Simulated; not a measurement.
```xyz
20
Lattice="7.5890 0.0000 0.0000 0.0000 13.7810 0.0000 0.0000 0.0000 6.4140" Properties=species:S:1:pos:R:3 pbc="T T T"
Cs    2.6015    2.0727    0.0000
Cs    6.3960    8.9632    3.2070
Cs    1.1930    4.8178    3.2070
Cs    4.9875   11.7083    0.0000
Cs    6.3960    4.8178    0.0000
Cs    2.6015   11.7083    3.2070
Cs    4.9875    2.0727    3.2070
Cs    1.1930    8.9632    0.0000
Mn    0.0000    0.0000    1.6035
Mn    3.7945    6.8905    4.8105
Mn    0.0000    0.0000    4.8105
Mn    3.7945    6.8905    1.6035
S     5.1446    5.5772    3.2070
S     1.3501   12.4677    0.0000
S     6.2389    1.3133    0.0000
S     2.4444    8.2038    3.2070
S     1.3501    1.3133    3.2070
S     5.1446    8.2038    0.0000
S     2.4444    5.5772    0.0000
S     6.2389   12.4677    3.2070
```

Space group Ibam; spin-polarised. Net moment 10.0 μB in the 10-atom cell of the calculation; other magnetic orders weren't tried. Another magnetic order may lie lower.

Level of theory: DFT PBE, scalar-relativistic, plane waves, PAW.

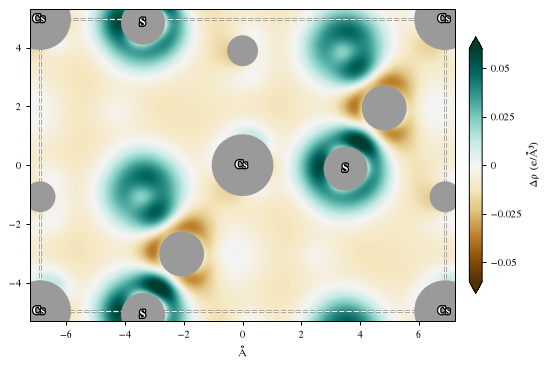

Cs₂MnS₂. Bonding charge density, ρ(crystal) − Σ ρ(neutral atoms): a map on the (101) plane of the conventional cell, with grey discs over the atomic cores. Cores are masked to 1.0 Å (Cs), 0.9 Å (Mn) and 0.7 Å (S).

In a PAW calculation such maps are meaningful between the atoms, not at the nuclei.

> What does the deformation density say about the bonding?

Mn–S (2.47 Å): Δρ is +0.07 e/Å³ at the midpoint, with a peak of 0.09 e/Å³ 1.0 Å from S: bond charge of a polar bond (this contact isn't in the plane drawn).
- Mn–Mn (3.21 Å): Δρ is −0.014 e/Å³ at the midpoint (this contact isn't in the plane drawn).
- Cs–S (3.51 Å): Δρ is +0.009 e/Å³ at the midpoint, so little or no bond charge builds up halfway.
- Over the whole cell, outside the masked cores, the largest gain, 0.09 e/Å³, lies 1.0 Å from a sulfur nucleus and 1.5 Å from a manganese one, and the largest loss, 0.04 e/Å³, lies 1.0 Å from a manganese nucleus.
- In all about 0.22 e an atom is rearranged against the free atoms.
- Bader charges: Cs +0.76, Mn +1.05 and S −1.28 e.

Caution: this solution isn't shown to be the electronic ground state.

Run time: 4.1 min on 2 threads of Arm Neoverse N1, with other jobs on the host, peak memory 1.5 GiB.
